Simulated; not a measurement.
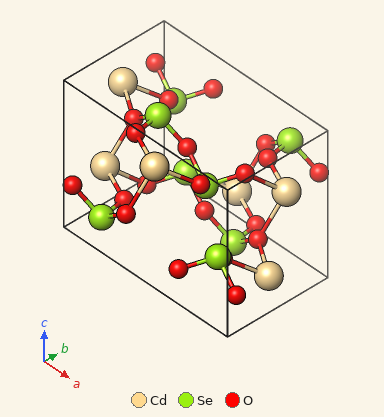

Shown here is a ball-and-stick view of the crystal, taken slightly off an axis. The lines enclose the conventional unit cell; boundary atoms appear with their images. Cell: a = 7.95 Å, b = 11.21 Å, c = 5.96 Å, α = 90.00°, β = 119.38°, γ = 90.00°.

The model is a measured structure from the Crystallography Open Database, scaled to 97.3 % of the listed volume; its atoms and cell weren't optimised. The program was used for an electronic-structure calculation on it.

> Give a description of the structure.

The material is CdSe2O5. The lattice is base-centred monoclinic and the space group C2/c (No. 15). It has 32 atoms to the cell (4 Cd, 8 Se, 20 O). Cd sits among six O in a distorted octahedral arrangement at about 2.2 to 2.3 Å. Each Se has three O in a trigonal pyramidal arrangement at about 1.6 to 1.8 Å. O takes three kinds of site: 8f with one Cd and one Se in a bent arrangement (about 2.2 Å to Cd, 1.6 Å to Se); 8f with two Cd and one Se (about 2.3 Å to Cd, 1.7 Å to Se); 4e with two Se in a bent arrangement at about 1.8 Å. The bonds build a three-dimensional framework.

Setup: unnamed code, DFT, PAW plane waves, PBE; wavefunction cutoff 420 eV, k-points about 0.27 Å⁻¹ apart, cold smearing of 0.095 eV, no spin polarisation.

> What is the electronic character?

An insulator at this level, with a gap of 3.36 eV on the k-mesh.

> How are the electrons shared out in a Bader analysis?

Cd +1.38 e; Se +2.09 e; O -1.11 e.

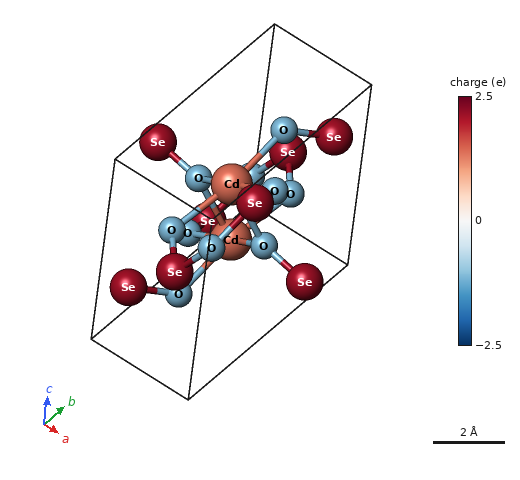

The atoms coloured by those charges. The run's cell of 16 atoms is drawn, so axes and origin can differ from the first picture.

> Can this geometry be taken as optimised?

No. The largest force is 2.34 eV/Å, on Se. The pressure is 12.5 GPa, so the cell would expand.

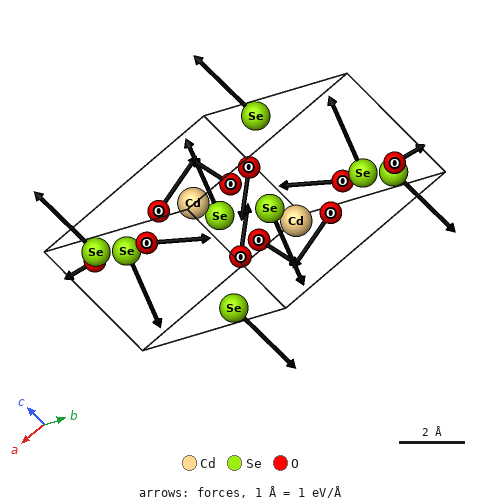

The forces as arrows. The run's cell of 16 atoms is drawn, so axes and origin can differ from the first picture.

Time and hardware: the run behind this (16 atoms in its input) took 2.8 min on one thread (processor not recorded). The program was a development build.
